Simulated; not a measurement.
# CoO: single-point calculation (part 1 of 2)

CoO (Fm-3m, 8 atoms in the cell), computed with DFT, LDA, PAW, plane waves, scalar-relativistic.

The structure derives from an entry of the Crystallography Open Database. It belongs to a series of runs on one base structure; here: parallel moments along z. Figures and captions count atoms from 1; the log counts them from 0 in places.

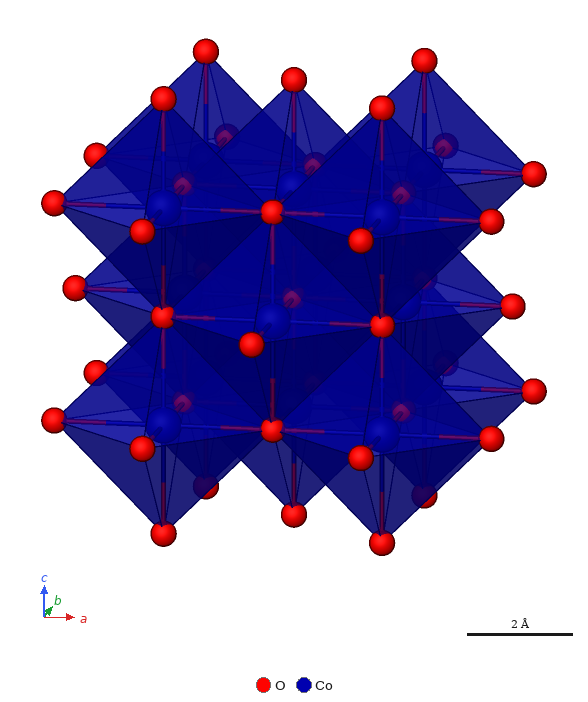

Figure 1. The structure (polyhedral view of the cell of the calculation, seen slightly off an axis; polyhedra are completed across the faces of the cell).

**Summary**

```json
{"quantity": "outcome", "value": "converged"}
{"quantity": "space group (tolerance 0.01 Å)", "value": "Fm-3m (225)"}
{"quantity": "electrons treated", "value": "92"}
{"quantity": "free energy", "value": "−22465.0764 eV"}
{"quantity": "Fermi energy", "value": "13.545 eV"}
{"quantity": "net moment of the cell", "value": "12.00 μB"}
{"quantity": "integrated absolute moment", "value": "12.04 μB"}
{"quantity": "pressure", "value": "−17.90 GPa"}
{"quantity": "largest force (length of the vector)", "value": "under 0.001 eV/Å"}
{"quantity": "hardware", "value": "4 threads of Arm Neoverse V1, 24 GiB of memory available, shared host"}
{"quantity": "wall time", "value": "8.9 s (CPU time 35 s)"}
{"quantity": "peak memory", "value": "0.63 GiB"}
```

**Remarks**

The k-point mesh may be coarse for a cell of this size, so the results may not be converged.

**Input file**
```yaml
crystal:
  lattice:
    - [4.258, 0.0, 0.0]
    - [0.0, 4.258, 0.0]
    - [0.0, 0.0, 4.258]
  atoms:
    - { symbol: O, position: [0.0, 0.0, 0.5] }
    - { symbol: O, position: [0.0, 0.5, 0.0] }
    - { symbol: O, position: [0.5, 0.0, 0.0] }
    - { symbol: O, position: [0.5, 0.5, 0.5] }
    - { symbol: Co, position: [0.0, 0.0, 0.0], spin: 3.0, spin_axis: [0.0, 0.0, 3.0] }
    - { symbol: Co, position: [0.0, 0.5, 0.5], spin: 3.0, spin_axis: [0.0, 0.0, 3.0] }
    - { symbol: Co, position: [0.5, 0.0, 0.5], spin: 3.0, spin_axis: [0.0, 0.0, 3.0] }
    - { symbol: Co, position: [0.5, 0.5, 0.0], spin: 3.0, spin_axis: [0.0, 0.0, 3.0] }
hamiltonian:
  xc: lda
  pseudopotentials: { kind: paw }
basis:
  ecutwfc: 420
kpoints:
  mp_grid: { grid: [3, 3, 3] }
scf:
  occupations: { method: fermi_dirac, width: 0.03 }
  lower_state_search: "off"
  max_iter: 150
output:
  forces: true
  stress: true
  write_density: true
  write_potential: true
  elf: true
  volumetric_format: npy
magnetization:
  noncollinear: true
```

Launched with:
```bash
dft run input.yaml --threads 4 --pin off --max-ram 9216MiB --backend cpu --events-out ev --progress --plain --runs-dir out
```

**Log**
```
Engine: dft, aarch64-unknown-linux-gnu
Pseudopotentials: kind: paw
Pseudopotential: O, paw, valence charge 6, recommended cutoff 420 eV (normal), O.paw
Pseudopotential: Co, paw, valence charge 17, recommended cutoff 420 eV (normal), Co.paw
Functional definition: SPW92
  exchange = slater_x
  correlation = pw_c
Crystal: 8 atoms, lattice volume = 77.200 Å³
Basis set: ecut = 420 eV, 1503 PW (Γ)
Bands: 112, of which v1, the nominal top of the filled ones, is band 92 counted from 1 (91 counted from 0)
Symmetry: 192 space group operations + 192 with time reversal
Moments: of one size on atoms that these operations exchange, one fixing the others by the rotation that the starting moments gave each, and all in one plane where the starting moments lie in one or along one axis (crystal.symmetry.detect: false holds none)
k-points: 4 of 27
Non-local potential: O, projectors of the file, l = 0: 2, l = 1: 2, l = 2: 1
Non-local potential: Co, projectors of the file, l = 0: 3, l = 1: 2, l = 2: 3, l = 3: 1
PAW form: soft (Blöchl's): semilocal exchange-correlation on the pseudo side does not see the compensation charge
PAW frozen core: O, regenerated for the run's functional, and the local potential with it (the file was generated under x = pbe(κ = 0.804, μ = 0.2195149727645171), c = pbe(β = 0.06672455060314922))
PAW frozen core: Co, regenerated for the run's functional, and the local potential with it (the file was generated under x = pbe(κ = 0.804, μ = 0.2195149727645171), c = pbe(β = 0.06672455060314922))
PAW one-centre angular grid: O, 110 points (default); XC on 64 Gauss nodes
PAW one-centre angular grid: Co, 590 points (default); XC on 64 Gauss nodes
Initial density: superposition of atomic densities (chi_scale 0.1, normalization cell, long waves kept (reshape's long-wave potential 0.00 eV rms))
Starting moments: Σ|m| = 12 μB on 4 of 8 sites
Initial wavefunctions: pseudopotential atomic-orbital guess
Functional: x = slater, c = lda
SCF iter   1: F=—  HF=-22476.866819 eV  |F-HF|=—  |Δ(HF+E_count)|=         —  Δρ=4.70e-1  dr2=1.43e2  dr2_m=3.00e1  ethr=1.00e-1  |M|=3.70e0 ∫|m|=3.71e0 μB  |m|>n=0.0e0 m-floor=0.0e0 τ_xc=0.0e0  β_m=0.30  ⟨swp⟩=4.2  Hψ=1187  notcnv=0
preconditioner: auto → Kerker (q_TF=auto, 2.809 Å⁻¹)  [metal: Δε(μ)=0.026 eV  Ē_g=8.509 eV  σ=0.030 eV  W_gap=0.20  n_scr=26 (ndim 8)  ℏωp=32.7 eV  f_vac=0.000  D(μ)=16.20/eV (n_scr^D=304)]
spin=Noncollinear: Kerker preconditioning applied to the charge; magnetization (m_x, m_y, m_z) channels mix plain (no charge-response kernel on spin).
SCF iter   2: F=—  HF=-22466.155087 eV  |F-HF|=—  |Δ(HF+E_count)|=    1.07e1  Δρ=1.64e-1  dr2=9.62e0  dr2_m=3.68e0  ethr=1.00e-1  |M|=1.20e1 ∫|m|=1.20e1 μB  |m|>n=0.0e0 m-floor=0.0e0 τ_xc=9.8e-33  β_m=1.00  ⟨swp⟩=3.0  Hψ=1047  notcnv=0
SCF iter   3: F=—  HF=-22463.873066 eV  |F-HF|=—  |Δ(HF+E_count)|=    2.28e0  Δρ=7.66e-2  dr2=1.97e0  dr2_m=5.87e-2  ethr=1.05e-2  |M|=1.20e1 ∫|m|=1.20e1 μB  |m|>n=0.0e0 m-floor=0.0e0 τ_xc=2.4e-32  β_m=0.30  ⟨swp⟩=3.5  Hψ=1072  notcnv=0
SCF iter   4: F=—  HF=-22464.733666 eV  |F-HF|=—  |Δ(HF+E_count)|=   8.61e-1  Δρ=8.66e-2  dr2=2.76e0  dr2_m=1.33e0  ethr=2.14e-3  |M|=1.03e1 ∫|m|=1.03e1 μB  |m|>n=0.0e0 m-floor=0.0e0 τ_xc=7.2e-32  β_m=0.30  ⟨swp⟩=4.0  Hψ=1246  notcnv=0
iter 5 solved again at ethr=2.43e-5 eV; its pass at ethr=2.14e-3 eV (dr2=2.24e-2 eV) is discarded
SCF iter   5: F=—  HF=-22464.723688 eV  |F-HF|=—  |Δ(HF+E_count)|=   9.98e-3  Δρ=2.83e-2  dr2=2.38e-2  dr2_m=1.42e-1  ethr=2.43e-5  |M|=1.20e1 ∫|m|=1.20e1 μB  |m|>n=0.0e0 m-floor=0.0e0 τ_xc=4.7e-32  β_m=1.00  ⟨swp⟩=4.0  Hψ=2189  notcnv=0
SCF iter   6: F=—  HF=-22464.835366 eV  |F-HF|=—  |Δ(HF+E_count)|=   1.12e-1  Δρ=1.34e-2  dr2=9.78e-2  dr2_m=3.29e-3  ethr=2.43e-5  |M|=1.20e1 ∫|m|=1.20e1 μB  |m|>n=0.0e0 m-floor=0.0e0 τ_xc=7.3e-32  β_m=1.00  ⟨swp⟩=4.0  Hψ=1434  notcnv=0
SCF iter   7: F=—  HF=-22464.937515 eV  |F-HF|=—  |Δ(HF+E_count)|=   1.02e-1  Δρ=6.44e-3  dr2=2.66e-2  dr2_m=4.63e-4  ethr=2.43e-5  |M|=1.20e1 ∫|m|=1.20e1 μB  |m|>n=0.0e0 m-floor=0.0e0 τ_xc=8.1e-32  β_m=0.30  ⟨swp⟩=3.2  Hψ=965  notcnv=0
Mixer restart at iter 7: flushing history
spin-set hold released at iteration 7 (site moments contracting): the magnetisation degrees of freedom join the quasi-Newton model from the next iteration; the mixer history was flushed
SCF iter   8: F=—  HF=-22465.002717 eV  |F-HF|=—  |Δ(HF+E_count)|=   6.52e-2  Δρ=2.26e-3  dr2=1.55e-3  dr2_m=9.08e-4  ethr=2.43e-5  |M|=1.20e1 ∫|m|=1.20e1 μB  |m|>n=0.0e0 m-floor=0.0e0 τ_xc=6.7e-32  β_m=0.57  ⟨swp⟩=3.5  Hψ=1031  notcnv=0
SCF iter   9: F=—  HF=-22465.076061 eV  |F-HF|=—  |Δ(HF+E_count)|=   7.33e-2  Δρ=4.52e-3  dr2=1.00e-2  dr2_m=5.27e-4  ethr=1.68e-6  |M|=1.20e1 ∫|m|=1.20e1 μB  |m|>n=0.0e0 m-floor=0.0e0 τ_xc=4.2e-32  β_m=0.53  ⟨swp⟩=4.0  Hψ=1362  notcnv=0
SCF iter  10: F=—  HF=-22465.076365 eV  |F-HF|=—  |Δ(HF+E_count)|=   3.03e-4  Δρ=8.79e-4  dr2=1.86e-4  dr2_m=1.37e-4  ethr=1.68e-6  |M|=1.20e1 ∫|m|=1.20e1 μB  |m|>n=0.0e0 m-floor=0.0e0 τ_xc=7.0e-32  β_m=0.77  ⟨swp⟩=4.0  Hψ=1387  notcnv=0
SCF iter  11: F=—  HF=-22465.076426 eV  |F-HF|=—  |Δ(HF+E_count)|=   6.09e-5  Δρ=1.20e-4  dr2=3.66e-6  dr2_m=2.43e-6  ethr=2.02e-7  |M|=1.20e1 ∫|m|=1.20e1 μB  |m|>n=0.0e0 m-floor=0.0e0 τ_xc=1.4e-31  β_m=0.86  ⟨swp⟩=3.0  Hψ=964  notcnv=0
SCF iter  12: F=—  HF=-22465.076428 eV  |F-HF|=—  |Δ(HF+E_count)|=   2.42e-6  Δρ=7.34e-5  dr2=2.01e-6  dr2_m=5.68e-8  ethr=3.97e-9  |M|=1.20e1 ∫|m|=1.20e1 μB  |m|>n=0.0e0 m-floor=0.0e0 τ_xc=1.3e-31  β_m=0.93  ⟨swp⟩=4.0  Hψ=1240  notcnv=0
SCF iter  13: F=—  HF=-22465.076428 eV  |F-HF|=—  |Δ(HF+E_count)|=   1.24e-7  Δρ=2.57e-5  dr2=3.81e-7  dr2_m=1.40e-8  ethr=2.19e-9  |M|=1.20e1 ∫|m|=1.20e1 μB  |m|>n=0.0e0 m-floor=0.0e0 τ_xc=1.1e-31  β_m=0.96  ⟨swp⟩=3.0  Hψ=969  notcnv=0
SCF iter  14: F=-22465.076428 eV  HF=-22465.076428 eV  |F-HF|=5.11e-9  |Δ(HF+E_count)|=   6.44e-8  Δρ=3.28e-6  dr2=5.09e-9  dr2_m=1.73e-9  ethr=4.14e-10  |M|=1.20e1 ∫|m|=1.20e1 μB  |m|>n=0.0e0 m-floor=0.0e0 τ_xc=4.7e-32  ⟨swp⟩=3.0  Hψ=942  notcnv=0
SCF 1 converged in 14 iterations: F = -22465.076428 eV  dr2 = 5.09e-9
  Residual-converged pass: ⟨swp⟩=5.8  Hψ=1882  notcnv=0  max |occ|·‖R‖ = 9.9e-9 eV (tolerance 1.0e-8 eV)  dr2=6.77e-9  dr2_m=1.95e-9  dr2_onsite=2.71e-8  max |Δocc| = 6.8e-11
  greatest PAW one-centre occupation: 1.002 electrons in one spin orbital (limit 2), on the Co atom at site 7 (counted from 0), in its partial waves of l = 1
```

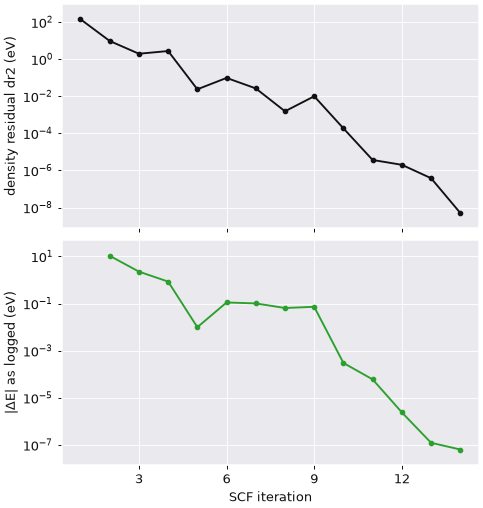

Figure 2. Convergence of the self-consistent field: density residual dr2 and size of the energy change against the SCF iteration. The residual falls unevenly and jumps up by a factor of two or more 2 times on the way down.

```
SCF converged after 14 iterations
Magnetization: |M| = 12.0000 μB,  M = (+0.0000, -0.0000, +12.0000) μB
Absolute magnetization: 12.0400 μB (∫|m|, with the PAW one-centre terms)
  site 0: m = (-0.0000, +0.0000, +0.3652) μB, |m| = 0.3652 μB  (R = 0.88 Å)
  site 1: m = (-0.0000, +0.0000, +0.3652) μB, |m| = 0.3652 μB  (R = 0.88 Å)
  site 2: m = (-0.0000, +0.0000, +0.3652) μB, |m| = 0.3652 μB  (R = 0.88 Å)
  site 3: m = (-0.0000, +0.0000, +0.3652) μB, |m| = 0.3652 μB  (R = 0.88 Å)
  site 4: m = (+0.0000, -0.0000, +2.5119) μB, |m| = 2.5119 μB  (R = 0.88 Å)
  site 5: m = (+0.0000, -0.0000, +2.5119) μB, |m| = 2.5119 μB  (R = 0.88 Å)
  site 6: m = (+0.0000, -0.0000, +2.5119) μB, |m| = 2.5119 μB  (R = 0.88 Å)
  site 7: m = (+0.0000, -0.0000, +2.5119) μB, |m| = 2.5119 μB  (R = 0.88 Å)
Free energy (F): -22465.076428 eV
Harris-Foulkes:  -22465.076428 eV  (|F-HF|=5.11e-9)
Internal energy: -22465.025011 eV  (E = F + TS)
E sigma→0 (E₀):  -22465.050720 eV
Entropy (-TS):   -0.051416 eV (-6.427 meV/atom)
Fermi energy:    13.544604 eV
--- Per-component energies (eV) ---
  E_band       = -1240.166012
  E_kinetic    = 2463.884901
  E_local      = -13734.175328  (includes V_loc(G=0)·N_el)
  E_nonlocal   = 2079.260582
  E_hartree    = 5615.503655
  E_xc         = -902.194851
  E_vxc        = -1167.496785  (∫ρ·V_xc dr)
  E_paw        = -6407.530244  (= ΣΔE_a)
  E_vpaw       = -2112.658135  (= ΣTr[D̂ρ^β])
  E_aug_tail   = 0.009997  (compensation charges beyond the density's cutoff)
  E_ewald      = -11581.844411
  E_core_change = 2.060688  (= ΣΔE_core)
  E_smearing   = -0.051416  (= −TS)
  E_closure    = 0.000000  (closes the sum)
  Σ components = -22465.076428   (vs F -22465.076428, Δ=0.00e0)
--- Forces (eV/Å), atoms counted from 1 ---
  atom   1  O      0.00000000    -0.00000000     0.00000000
  atom   2  O      0.00000000     0.00000000    -0.00000000
  atom   3  O      0.00000000    -0.00000000    -0.00000000
  atom   4  O      0.00000000    -0.00000000     0.00000000
  atom   5  Co     0.00000000     0.00000000     0.00000000
  atom   6  Co     0.00000000    -0.00000000    -0.00000000
  atom   7  Co     0.00000000    -0.00000000    -0.00000000
  atom   8  Co     0.00000000    -0.00000000    -0.00000000
  max |Σ_I F_I| component: 1.50e-28 eV/Å
--- Stress (GPa, compression-positive) ---
      -17.899990       0.000000       0.000000
       -0.000000     -17.899990      -0.000000
        0.000000       0.000000     -17.899990
  P = ⅓ Tr σ = -17.9000 GPa (-179.000 kbar)
--- Band table (eV) ---
```
